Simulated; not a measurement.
NaCd15Te16 and related structures: several calculations on one system

### Relaxation

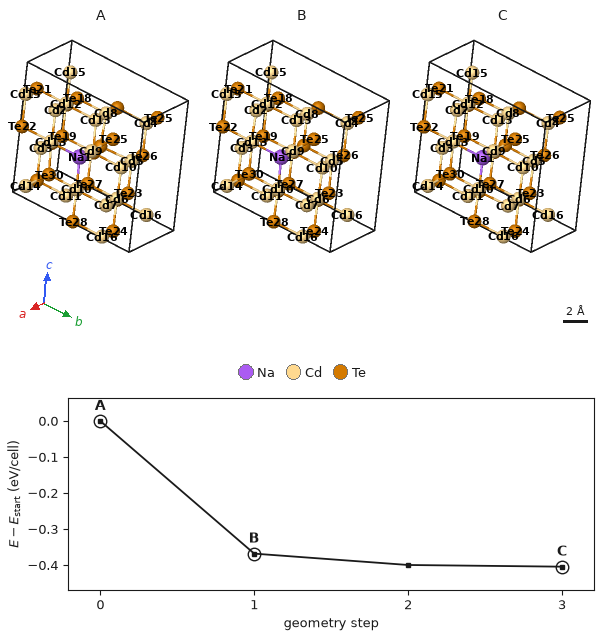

Frames of a relaxation of a defect cell of composition NaCd$_{15}$Te$_{16}$, marked on the history of the run. A ball-and-stick model of the cell of the calculation (origin shifted), seen slightly off an axis.

Case: Na on a Cd site (a), charge +0, atoms relaxed at the host's cell.

Level of theory: DFT LDA, scalar-relativistic, plane waves, PAW. (plane-wave cutoff 420 eV; k-point mesh 2 × 2 × 2; occupations gaussian; smearing width 0.01 eV; mesh shifted by (0.5, 0.5, 0.5); collinear spin; atoms relaxed in a fixed cell; force threshold 0.025 eV/Å; at most 45 steps)

> What happens along the run?

After 3 geometry steps the energy has fallen by 0.404 eV per cell of the calculation. The largest force component goes from 1.3 to 0.0031 eV/Å. The atom that moves furthest is a Te atom (0.25 Å roughly along [1 3 2]). By element the largest moves are Te 0.25 Å, Na 0.11 Å, Cd 0.04 Å. The lattice vectors keep their values. Among the contacts that change: Na–Te 2.626 → 2.901 Å, Na–Te 2.707 → 2.902 Å, Cd–Te 2.914 → 2.742 Å, Cd–Te 2.637 → 2.743 Å. Among the angles between lasting bonds that change: Cd–Te–Cd 103.9° → 110.9°, Na–Te–Cd 114.3° → 108.1°, Na–Te–Cd 113.2° → 107.8°. From step 0 to 1: a Te atom moves most (0.19 Å), energy −0.368 eV per cell of the calculation. From step 1 to 3: Cd and Te atoms move most (0.07 Å), energy −36.2 meV per cell of the calculation.

```csv
step,"E − E(0), meV/atom","largest force component, eV/Å"
0,0.00,1.2688
1,-11.49,0.1440
2,-12.48,0.0446
3,-12.63,0.0031
```

### Relaxation

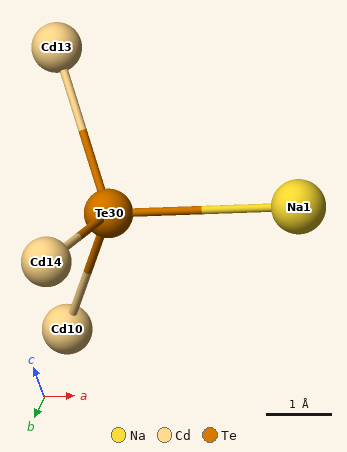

Starting structure of a defect cell of composition NaCd$_{15}$Te$_{16}$ (cell charge −1). Style: ball-and-stick. Shown: the atoms within 4.2 Å of the atom that moves most (axes of the cell of the calculation), from a free direction.

Case: Na on a Cd site (a), charge -1, atoms relaxed at the host's cell.

Theory: DFT LDA, scalar-relativistic, plane waves, PAW.

Input file:
```yaml
crystal:
  lattice:
    - [6.4091879538, 6.4091879538, 6.4091879538]
    - [-6.4091879538, 6.4091879538, -6.4091879538]
    - [-6.4091879538, -6.4091879538, 6.4091879538]
  atoms:
    - { symbol: Na, position: [0.4983071109, 0.744484662, 0.7493115608] }
    - { symbol: Cd, position: [0.4999991808, 0.4964812031, -0.0003315942] }
    - { symbol: Cd, position: [0.7498871031, 0.4965800295, 0.7496080161] }
    - { symbol: Cd, position: [0.4993719862, 0.2491416287, 0.2494953597] }
    - { symbol: Cd, position: [0.7529134397, 0.2517977745, 0.0025779291] }
    - { symbol: Cd, position: [-0.0001422762, 0.2494101367, 0.7494714764] }
    - { symbol: Cd, position: [0.5000384371, -0.0008015644, 0.4967161375] }
    - { symbol: Cd, position: [0.7529834627, 0.0026702309, 0.2519365891] }
    - { symbol: Cd, position: [0.0022506, 0.0026130744, 0.00270439] }
    - { symbol: Cd, position: [0.2468875998, -0.000449055, 0.7496367224] }
    - { symbol: Cd, position: [0.7494097696, 0.7494934625, 0.4966354906] }
    - { symbol: Cd, position: [-0.0004264198, 0.7491350332, 0.2495829857] }
    - { symbol: Cd, position: [0.2467911296, 0.7495273897, -0.0004281905] }
    - { symbol: Cd, position: [-0.0031713901, 0.4996400804, 0.4997026899] }
    - { symbol: Cd, position: [0.2503819852, 0.5001250328, 0.2470082744] }
    - { symbol: Cd, position: [0.2499424009, 0.2463944428, 0.4997067032] }
    - { symbol: Te, position: [0.7597378945, 0.0046631504, 0.0062590446] }
    - { symbol: Te, position: [0.7498703898, 0.7496874845, 0.2473219352] }
    - { symbol: Te, position: [-0.0026532921, 0.7496192835, -0.0001738085] }
    - { symbol: Te, position: [0.7470368006, 0.4992508517, 0.4993105685] }
    - { symbol: Te, position: [0.0021628623, 0.5016721821, 0.2518889283] }
    - { symbol: Te, position: [0.2497821378, 0.4993725527, -0.0029299428] }
    - { symbol: Te, position: [0.7500015812, 0.2470692323, 0.7496988813] }
    - { symbol: Te, position: [0.0022015662, 0.251856454, 0.5019500247] }
    - { symbol: Te, position: [0.2520538117, 0.2519681038, 0.2519907947] }
    - { symbol: Te, position: [0.4999772504, 0.2469663805, -0.0001867354] }
    - { symbol: Te, position: [-0.0026872118, -0.0005191568, 0.7496605961] }
    - { symbol: Te, position: [0.2497268285, -0.0033174073, 0.4993804947] }
    - { symbol: Te, position: [0.4999399695, -0.0005423792, 0.2472527826] }
    - { symbol: Te, position: [0.2365768311, 0.7529831452, 0.7498577915] }
    - { symbol: Te, position: [0.4992450104, 0.7479279666, 0.4884570108] }
    - { symbol: Te, position: [0.4985452969, 0.4870670315, 0.748491915] }
  host:
    lattice:
      - [0.0, 3.2045939769, 3.2045939769]
      - [3.2045939769, 0.0, 3.2045939769]
      - [3.2045939769, 3.2045939769, 0.0]
    atoms:
      - { symbol: Cd, position: [0.0, 0.0, 0.0] }
      - { symbol: Te, position: [0.75, 0.75, 0.75] }
total_charge: -1
basis:
  ecutwfc: 420
  xc_grid: 2
kpoints:
  mp_grid: { grid: [2, 2, 2], shift: [0.5, 0.5, 0.5] }
hamiltonian:
  xc: lda
scf:
  occupations: { method: gaussian, width: 0.01 }
output:
  forces: true
  stress: false
  eigenvalues: true
  charged_corrections:
    defect_position: [0.5, 0.75, 0.75]
    epsilon: [[11.8891, 0.0, 0.0], [0.0, 11.8891, 0.0], [0.0, 0.0, 11.8891]]
  write_density: true
  write_potential: true
  elf: true
  volumetric_format: npy
relax:
  adjacent_minimum: "off"
  f_tol: 0.025
  max_steps: 45
```

Launched with:
```bash
dft run input.yaml --threads 4 --pin off --max-ram 8192MiB --backend cpu --events-out ev --progress --plain --runs-dir out
```

Predict the outcome.

The atom that moves furthest is Te30 (0.070 Å along [1 −1 0]). Largest moves by element: Te 0.070 Å, Na 0.042 Å, Cd 0.020 Å. The cell doesn't change. Near-neighbour distances that change, for instance: Na1–Te30 2.940 → 2.873 Å, Cd10–Te30 2.702 → 2.737 Å, Cd13–Te30 2.750 → 2.737 Å. Among the angles between lasting bonds that change: Na1–Te30–Cd13 106.1° → 108.3°. After 2 accepted moves (3 points after the start) the energy has fallen by 28.7 meV per cell of the calculation. Largest force component: 0.28 eV/Å at the start, 0.002 eV/Å at the end. The line search rejected the trial step at point 1 of the run, counted from 0. Cost: 4.1 min on 4 threads of Intel(R) Xeon(R) Processor @ 2.70GHz, on a shared host, peak memory 5.8 GiB.

After the run, drawn alike:

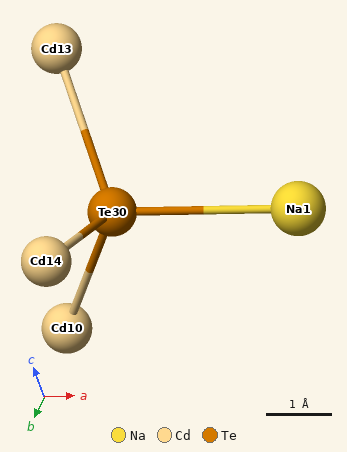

Limits of the set-up: the cell is charged, on a uniform background, and energies carry no finite-size correction.

### Defect

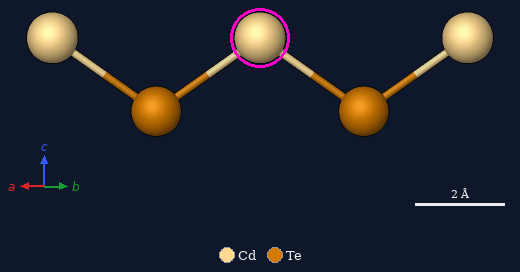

Perfect CdTe. The picture is a ball-and-stick view of the atoms within 5.4 Å of one point, in a slice 4.2 Å thick across the line of sight, seen along [110].

These are results of DFT PBE, scalar-relativistic, plane waves, PAW, not measurements. (plane-wave cutoff 420 eV; k-point mesh 3 × 3 × 3; occupations gaussian; smearing width 0.01 eV; no spin polarisation) The cell is small and the k-mesh coarse, so the numbers are rough. A uniform background neutralises the charged cell. The axes drawn are those of the host's conventional cell.

A cadmium atom is replaced by sodium at the ringed place, in charge state −1. The supercell has 16 sites, and the atoms are relaxed at the host's cell.

Question: Predict the relaxed surroundings of the defect.

Answer: In the host the Cd atom has 4 Te at 2.87 Å; the Na atom ends with 4 Te at 2.89 to 2.90 Å. Of the host's atoms, a cadmium atom moves furthest from its site, by 0.08 Å.

The relaxed defect, seen from the same direction:

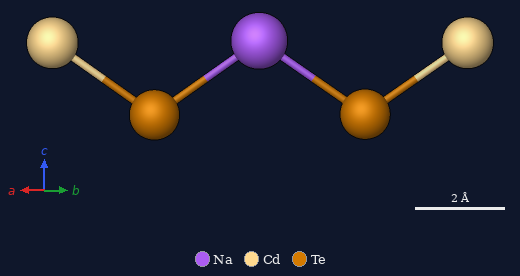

### Defect

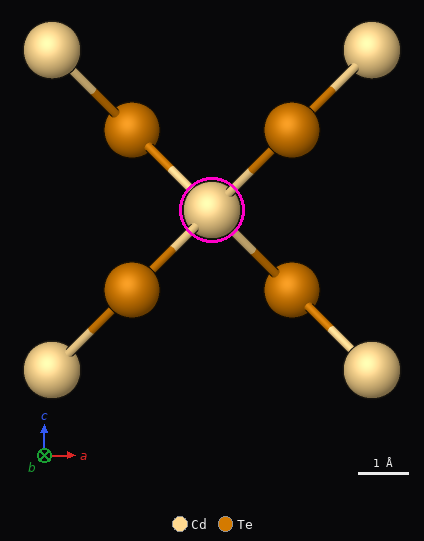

Perfect CdTe. The picture is a ball-and-stick view of the atoms within 4.6 Å of one point, in a slice 3.4 Å thick across the line of sight, seen along the b axis.

All numbers below come from an electronic-structure code, DFT LDA, scalar-relativistic, plane waves, PAW. Set-up: plane-wave cutoff 420 eV; k-point mesh 2 × 2 × 2; occupations gaussian; smearing width 0.01 eV; mesh shifted by (0.5, 0.5, 0.5); collinear spin. The cell is small and the k-mesh coarse, so the numbers are rough. The axes drawn are those of the host's conventional cell.

A cadmium atom is replaced by sodium at the ringed place, in charge state 0. The supercell has 32 sites, and the atoms are relaxed at the host's cell.

### Predict the relaxed surroundings of the defect.

In the host the Cd atom has 4 Te at 2.78 Å; the Na atom ends with 4 Te at 2.90 Å. Of the host's atoms, a tellurium atom moves furthest from its site, by 0.13 Å.

The relaxed defect, seen from the same direction:

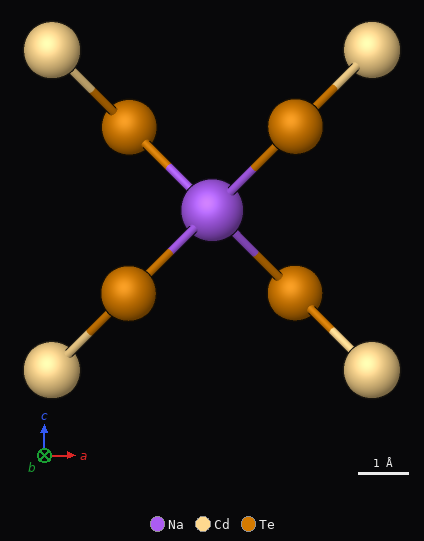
